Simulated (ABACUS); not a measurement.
Electronic-structure run of MnO2 (part 2 of 3)

MnO2 (P6₃/mmc, 6 atoms in the cell); Kohn-Sham DFT of a periodic cell, PBEsol, SG15 ONCV 1.2 PBE, spin-polarised (ABACUS 3.10.1); cutoff 1319.75 eV, 9×9×2 k-mesh, fermi-dirac of 0.05 eV, collinear spins. The structure derives from a Materials Project entry.

Geometry of the input (Å; fractional positions):
```
2.8550  0.0000  0.0000
-1.4275  2.4725  0.0000
0.0000  0.0000  10.2217
Mn 0.0000  0.0000  0.5000
Mn 0.0000  0.0000  0.0000
O  0.6667  0.3333  0.4069
O  0.6667  0.3333  0.0931
O  0.3333  0.6667  0.5931
O  0.3333  0.6667  0.9069
```

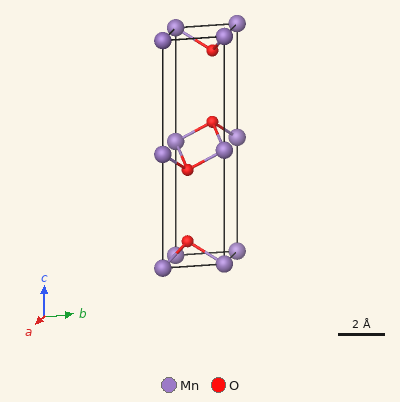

The structure as given in the input (ball-and-stick view of the cell of the calculation, seen slightly off an axis). An atom can appear more than once, as a periodic image.

### The program's output, continued
```
 PW ALGORITHM --------------- ION=   1  ELEC=   7--------------------------------
          total magnetism (Bohr mag/cell) = 5.99999181032
       absolute magnetism (Bohr mag/cell) = 6.11933582566
                        nelec for spin up = 29.9999959052
                      nelec for spin down = 24.0000040948

 Density error is 8.47356002081e-05
                          Error Threshold = 3.23795112254e-06
----------------------------------------------------------
     Energy           Rydberg                 eV
----------------------------------------------------------
 E_KohnSham     -525.2211107522      -7145.9998161196
 E_Harris       -525.0609239643      -7143.8203630594
 E_Fermi        0.5269861805         7.1700148217
----------------------------------------------------------

 PW ALGORITHM --------------- ION=   1  ELEC=   8--------------------------------
          total magnetism (Bohr mag/cell) = 5.99999233333
       absolute magnetism (Bohr mag/cell) = 6.11497907566
                        nelec for spin up = 29.9999961667
                      nelec for spin down = 24.0000038333

 Density error is 5.94507730686e-06
                          Error Threshold = 1.56917778163e-07
----------------------------------------------------------
     Energy           Rydberg                 eV
----------------------------------------------------------
 E_KohnSham     -525.2211349957      -7146.0001459688
 E_Harris       -525.2089568887      -7145.8344543230
 E_Fermi        0.5278072914         7.1811866092
----------------------------------------------------------

 PW ALGORITHM --------------- ION=   1  ELEC=   9--------------------------------
          total magnetism (Bohr mag/cell) = 5.99999191963
       absolute magnetism (Bohr mag/cell) = 6.11363291478
                        nelec for spin up = 29.9999959598
                      nelec for spin down = 24.0000040402

 Density error is 2.50138525751e-06
                          Error Threshold = 1.10094024201e-08
----------------------------------------------------------
     Energy           Rydberg                 eV
----------------------------------------------------------
 E_KohnSham     -525.2211386417      -7146.0001955748
 E_Harris       -525.2235174445      -7146.0325608477
 E_Fermi        0.5279473149         7.1830917258
----------------------------------------------------------

 PW ALGORITHM --------------- ION=   1  ELEC=  10--------------------------------
          total magnetism (Bohr mag/cell) = 5.99999209909
       absolute magnetism (Bohr mag/cell) = 6.11453646904
                        nelec for spin up = 29.9999960495
                      nelec for spin down = 24.0000039505

 Density error is 1.99860367632e-07
                          Error Threshold = 4.63219492132e-09
----------------------------------------------------------
     Energy           Rydberg                 eV
----------------------------------------------------------
 E_KohnSham     -525.2211393680      -7146.0002054571
 E_Harris       -525.2124965806      -7145.8826143018
 E_Fermi        0.5280419198         7.1843788925
----------------------------------------------------------

 PW ALGORITHM --------------- ION=   1  ELEC=  11--------------------------------
          total magnetism (Bohr mag/cell) = 5.99999211537
       absolute magnetism (Bohr mag/cell) = 6.11453496935
                        nelec for spin up = 29.9999960577
                      nelec for spin down = 24.0000039423

 Density error is 3.72330223228e-08
                          Error Threshold = 3.70111791911e-10
----------------------------------------------------------
     Energy           Rydberg                 eV
----------------------------------------------------------
 E_KohnSham     -525.2211394821      -7146.0002070087
 E_Harris       -525.2197698761      -7145.9815725637
 E_Fermi        0.5280987723         7.1851524104
----------------------------------------------------------

 PW ALGORITHM --------------- ION=   1  ELEC=  12--------------------------------
          total magnetism (Bohr mag/cell) = 5.99999210474
       absolute magnetism (Bohr mag/cell) = 6.11448720828
                        nelec for spin up = 29.9999960524
                      nelec for spin down = 24.0000039476

 Density error is 7.84376465191e-09
                          Error Threshold = 6.89500413385e-11
----------------------------------------------------------
     Energy           Rydberg                 eV
----------------------------------------------------------
 E_KohnSham     -525.2211395077      -7146.0002073575
 E_KS(sigma->0) -525.2211393451      -7146.0002051457
 E_Harris       -525.2200341335      -7145.9851679698
 E_band         -58.2138167120       -792.0396096106
 E_one_elec     -435.8797912236      -5930.4488036911
 E_Hartree      235.0381794361       3197.8584878779
 E_xc           -70.6087249054       -960.6809872277
 E_Ewald        -253.7708024897      -3452.7288998929
 E_entropy(-TS) -0.0000003251        -0.0000044235
 E_descf        0.0000000000         0.0000000000
 E_exx          0.0000000000         0.0000000000
 E_Fermi        0.5281091717         7.1852939012
----------------------------------------------------------

 charge density convergence is achieved
 final etot is -7146.0002074 eV
 EFERMI = 7.1852939012 eV

 STATE ENERGY(eV) AND OCCUPATIONS    NSPIN == 2
SPIN UP :
 1/6 kpoint (Cartesian) = 0.0000 0.0000 0.0000 (7891 pws)
       1       -74.7289     0.00617284
       2       -74.7288     0.00617284
       3       -43.5231     0.00617284
       4       -43.5231     0.00617284
       5       -43.5205     0.00617284
       6       -43.5205     0.00617284
       7       -43.5205     0.00617284
       8       -43.5205     0.00617284
       9       -12.9189     0.00617284
      10       -12.8795     0.00617284
      11       -10.7762     0.00617284
      12       -10.7051     0.00617284
      13       0.465557     0.00617284
      14       0.652567     0.00617284
      15       0.652567     0.00617284
      16       0.658448     0.00617284
      17       0.658448     0.00617284
      18       0.811395     0.00617284
      19        4.31769     0.00617284
      20        4.31769     0.00617284
      21        4.31913     0.00617284
      22        4.31913     0.00617284
      23        4.44171     0.00617284
      24        5.20282     0.00617284
      25        5.22443     0.00617284
      26        5.22443     0.00617284
      27        5.24820     0.00617284
      28        5.24820     0.00617284
      29        6.41415     0.00617284
      30        6.65140     0.00617270
      31        9.59614    7.08103e-24
      32        9.59614    7.08103e-24
      33        9.61842    4.53502e-24
      34        9.61842    4.53502e-24
      35        13.3418    2.07066e-56
      36        15.1143    8.32374e-72
      37        15.5145    2.78090e-75
      38        16.8393    8.64900e-87
      39        18.5777        0.00000
      40        19.6140        0.00000
      41        26.0142        0.00000
      42        26.0142        0.00000
      43        26.2998        0.00000

 2/6 kpoint (Cartesian) = -0.038919 0.022470 0.0000 (7915 pws)
       1       -74.7266      0.0370370
       2       -74.7266      0.0370370
       3       -43.5403      0.0370370
       4       -43.5403      0.0370370
       5       -43.5249      0.0370370
       6       -43.5249      0.0370370
       7       -43.5199      0.0370370
       8       -43.5198      0.0370370
       9       -12.7629      0.0370370
      10       -12.7238      0.0370370
      11       -10.8153      0.0370370
      12       -10.7489      0.0370370
      13       0.544292      0.0370370
      14       0.599151      0.0370370
      15       0.656681      0.0370370
      16       0.784022      0.0370370
      17       0.790576      0.0370370
      18       0.985683      0.0370370
      19        3.67765      0.0370370
      20        3.69923      0.0370370
      21        3.90554      0.0370370
      22        3.91313      0.0370370
      23        4.76524      0.0370370
      24        5.17122      0.0370370
      25        5.21167      0.0370370
      26        5.50060      0.0370370
      27        5.55651      0.0370370
      28        5.57520      0.0370370
      29        6.45287      0.0370370
      30        6.70216      0.0370347
      31        9.16178    2.51815e-19
      32        9.23524    5.79464e-20
      33        9.50068    2.86683e-22
      34        9.52402    1.79761e-22
      35        13.8584    4.04584e-60
      36        15.4407    7.29378e-74
      37        16.0452    4.09339e-79
      38        17.4351        0.00000
      39        19.0838        0.00000
      40        19.7833        0.00000
      41        24.7506        0.00000
      42        25.0652        0.00000
      43        25.8470        0.00000

 3/6 kpoint (Cartesian) = -0.077837 0.044939 0.0000 (7871 pws)
       1       -74.7208      0.0370370
       2       -74.7207      0.0370370
       3       -43.5905      0.0370370
       4       -43.5905      0.0370370
       5       -43.5363      0.0370370
       6       -43.5363      0.0370370
       7       -43.5116      0.0370370
       8       -43.5115      0.0370370
       9       -12.3462      0.0370370
      10       -12.3083      0.0370370
      11       -10.9175      0.0370370
      12       -10.8623      0.0370370
      13       0.400480      0.0370370
      14       0.516865      0.0370370
      15        1.10990      0.0370370
      16        1.11850      0.0370370
      17        1.15334      0.0370370
      18        1.42437      0.0370370
      19        2.47572      0.0370370
      20        2.55288      0.0370370
      21        3.39291      0.0370370
      22        3.40473      0.0370370
      23        5.00373      0.0370370
      24        5.10461      0.0370370
      25        5.42240      0.0370370
      26        5.79825      0.0370370
      27        5.81486      0.0370370
      28        5.82160      0.0370370
      29        6.32349      0.0370370
      30        6.54249      0.0370369
      31        8.42910    5.82155e-13
      32        8.63447    9.57734e-15
      33        9.35141    5.67519e-21
      34        9.37692    3.40744e-21
      35        15.0550    1.63289e-70
      36        16.0994    1.38677e-79
      37        17.2943        0.00000
      38        18.7623        0.00000
      39        20.1609        0.00000
      40        20.4121        0.00000
      41        22.8167        0.00000
      42        23.2235        0.00000
      43        24.2622        0.00000

 4/6 kpoint (Cartesian) = -0.11676 0.067409 0.0000 (7862 pws)
       1       -74.7141      0.0370370
       2       -74.7141      0.0370370
       3       -43.6472      0.0370370
       4       -43.6472      0.0370370
       5       -43.5492      0.0370370
       6       -43.5492      0.0370370
       7       -43.5021      0.0370370
       8       -43.5021      0.0370370
       9       -11.8254      0.0370370
      10       -11.7895      0.0370370
      11       -11.0396      0.0370370
      12       -10.9959      0.0370370
      13       0.162186      0.0370370
      14       0.262600      0.0370370
      15        1.39731      0.0370370
      16        1.40883      0.0370370
      17        1.40969      0.0370370
      18        1.52275      0.0370370
      19        2.12494      0.0370370
      20        2.38962      0.0370370
      21        3.27607      0.0370370
      22        3.29212      0.0370370
      23        4.73401      0.0370370
      24        4.89684      0.0370370
      25        5.40824      0.0370370
      26        5.55267      0.0370370
      27        5.56580      0.0370370
      28        5.57173      0.0370370
      29        5.93554      0.0370370
      30        6.11882      0.0370370
      31        8.38547    1.39333e-12
      32        8.64258    8.14334e-15
      33        9.34472    6.48769e-21
      34        9.37290    3.69277e-21
      35        16.2650    5.04843e-81
      36        17.0088    1.74907e-87
      37        18.4528        0.00000
      38        20.0176        0.00000
      39        20.0192        0.00000
      40        21.2159        0.00000
      41        22.0218        0.00000
      42        22.1908        0.00000
      43        22.9027        0.00000

 5/6 kpoint (Cartesian) = -0.15567 0.089879 0.0000 (7822 pws)
       1       -74.7098      0.0370370
       2       -74.7098      0.0370370
       3       -43.6840      0.0370370
       4       -43.6839      0.0370370
       5       -43.5576      0.0370370
       6       -43.5576      0.0370370
       7       -43.4959      0.0370370
       8       -43.4959      0.0370370
       9       -11.4459      0.0370370
      10       -11.4116      0.0370370
      11       -11.1271      0.0370370
      12       -11.0903      0.0370370
      13      -0.327013      0.0370370
      14      -0.254892      0.0370370
      15        1.46566      0.0370370
      16        1.47899      0.0370370
      17        1.69041      0.0370370
      18        1.84227      0.0370370
      19        2.46261      0.0370370
      20        2.67262      0.0370370
      21        3.61443      0.0370370
      22        3.63940      0.0370370
      23        4.34733      0.0370370
      24        4.63369      0.0370370
      25        5.03406      0.0370370
      26        5.03690      0.0370370
      27        5.03795      0.0370370
      28        5.14016      0.0370370
      29        5.68455      0.0370370
      30        5.77859      0.0370370
      31        8.71513    1.90815e-15
      32        8.90815    4.01883e-17
      33        9.41557    1.57278e-21
      34        9.44607    8.54646e-22
      35        17.1804    5.65067e-89
      36        18.2779        0.00000
      37        18.8146        0.00000
      38        18.9400        0.00000
      39        19.8944        0.00000
      40        20.6552        0.00000
      41        22.3099        0.00000
      42        22.8154        0.00000
      43        22.8348        0.00000

 6/6 kpoint (Cartesian) = -0.038919 0.067409 0.0000 (7869 pws)
       1       -74.7225      0.0370370
       2       -74.7225      0.0370370
       3       -43.5735      0.0370370
       4       -43.5735      0.0370370
       5       -43.5348      0.0370370
       6       -43.5348      0.0370370
       7       -43.5140      0.0370370
       8       -43.5140      0.0370370
       9       -12.4759      0.0370370
      10       -12.4376      0.0370370
      11       -10.8860      0.0370370
      12       -10.8276      0.0370370
      13       0.457665      0.0370370
      14       0.557861      0.0370370
      15       0.962840      0.0370370
      16        1.00185      0.0370370
      17        1.01890      0.0370370
      18        1.29070      0.0370370
      19        2.97623      0.0370370
      20        3.02493      0.0370370
      21        3.28151      0.0370370
      22        3.29419      0.0370370
      23        5.14911      0.0370370
      24        5.16288      0.0370370
      25        5.18653      0.0370370
      26        5.57028      0.0370370
      27        5.86404      0.0370370
      28        6.00103      0.0370370
      29        6.38335      0.0370370
      30        6.61703      0.0370366
      31        8.69940    2.61375e-15
      32        8.83038    1.90359e-16
      33        9.24716    4.56561e-20
      34        9.30659    1.39088e-20
      35        14.7328    1.02749e-67
      36        15.9077    6.40910e-78
      37        16.9525    5.39388e-87
      38        18.3981        0.00000
      39        20.0074        0.00000
      40        20.0860        0.00000
      41        23.3864        0.00000
      42        23.8773        0.00000
      43        24.6060        0.00000

SPIN DOWN :
[... levels at 6 further k points ...]

------------------------------------------------------------------------------------------
 TOTAL-FORCE (eV/Angstrom)
------------------------------------------------------------------------------------------
                       Mn1         0.0000000000         0.0000000000         0.0000000000
                       Mn2         0.0000000000         0.0000000000         0.0000000000
                        O1         0.0000000000         0.0000000000         0.0488890221
                        O2         0.0000000000         0.0000000000        -0.0488890221
                        O3         0.0000000000         0.0000000000        -0.0488890221
                        O4         0.0000000000         0.0000000000         0.0488890221
------------------------------------------------------------------------------------------

----------------------------------------------------------------
 TOTAL-STRESS (KBAR)
----------------------------------------------------------------
        -6.7511697975         0.0000000001        -0.0000000000
         0.0000000001        -6.7511697975         0.0000000000
         0.0000000000        -0.0000000000         1.7330540888
----------------------------------------------------------------
 TOTAL-PRESSURE: -3.923095 KBAR

 --------------------------------------------
 !FINAL_ETOT_IS -7146.0002073574560200 eV
 --------------------------------------------
```

### Standard output
```
ABACUS v3.10.1

               Atomic-orbital Based Ab-initio Computation at UStc

 dft_functional readin is: pbesol
 dft_functional in pseudopot file is: PBE
 Please make sure this is what you need
 dft_functional readin is: pbesol
 dft_functional in pseudopot file is: PBE
 Please make sure this is what you need

%%%%%%%%%%%%%%%%%%%%%%%%%%%%%%%%%%%%%%%%%%%%%%%%%%%%%%%%%%%%%%%%%%%%%%%%%%%%%%%%%%%%%%%%%%%%%%%%%%%%%%%%%
 Warning: the number of valence electrons in pseudopotential > 7 for Mn: [Ar] 3d5 4s2
 Pseudopotentials with additional electrons can yield (more) accurate outcomes, but may be less efficient.
 If you're confident that your chosen pseudopotential is appropriate, you can safely ignore this warning.
%%%%%%%%%%%%%%%%%%%%%%%%%%%%%%%%%%%%%%%%%%%%%%%%%%%%%%%%%%%%%%%%%%%%%%%%%%%%%%%%%%%%%%%%%%%%%%%%%%%%%%%%%

 UNIFORM GRID DIM        : 36 * 36 * 125
 UNIFORM GRID DIM(BIG)   : 36 * 36 * 125
 ---------------------------------------------------------
 Self-consistent calculations for electrons
 ---------------------------------------------------------
 SPIN    KPOINTS         PROCESSORS  THREADS
 2       48              4           4
 ---------------------------------------------------------
 Use plane wave basis
 ---------------------------------------------------------
 ELEMENT NATOM       XC
 Mn      2
 O       4
 ---------------------------------------------------------
 Initial plane wave basis and FFT box
 ---------------------------------------------------------
 -------------------------------------------
 SELF-CONSISTENT :
 -------------------------------------------
 START CHARGE      : atomic
 ITER      TMAG       AMAG        ETOT/eV          EDIFF/eV         DRHO
 DA1      6.00e+00   6.26e+00  -7.13529143e+03   0.00000000e+00   2.4435e+00
 DA2      5.59e+00   5.60e+00  -7.14035889e+03  -5.06745996e+00   2.4067e+00
 DA3      6.00e+00   6.04e+00  -7.14591943e+03  -5.56053577e+00   1.3121e-01
 DA4      6.00e+00   6.07e+00  -7.14591426e+03   5.17051296e-03   2.6948e-02
 DA5      6.00e+00   6.14e+00  -7.14599715e+03  -8.28949915e-02   7.7090e-03
 DA6      6.00e+00   6.13e+00  -7.14599768e+03  -5.28815410e-04   1.7485e-03
 DA7      6.00e+00   6.12e+00  -7.14599982e+03  -2.13330314e-03   8.4736e-05
 DA8      6.00e+00   6.11e+00  -7.14600015e+03  -3.29849204e-04   5.9451e-06
 DA9      6.00e+00   6.11e+00  -7.14600020e+03  -4.96060622e-05   2.5014e-06
 DA10     6.00e+00   6.11e+00  -7.14600021e+03  -9.88220923e-06   1.9986e-07
 DA11     6.00e+00   6.11e+00  -7.14600021e+03  -1.55165034e-06   3.7233e-08
 DA12     6.00e+00   6.11e+00  -7.14600021e+03  -3.48754466e-07   7.8438e-09
----------------------------------------------------------------
 TOTAL-STRESS (KBAR)
----------------------------------------------------------------
        -6.7511697975         0.0000000001        -0.0000000000
         0.0000000001        -6.7511697975         0.0000000000
         0.0000000000        -0.0000000000         1.7330540888
----------------------------------------------------------------
 TOTAL-PRESSURE: -3.923095 KBAR
```
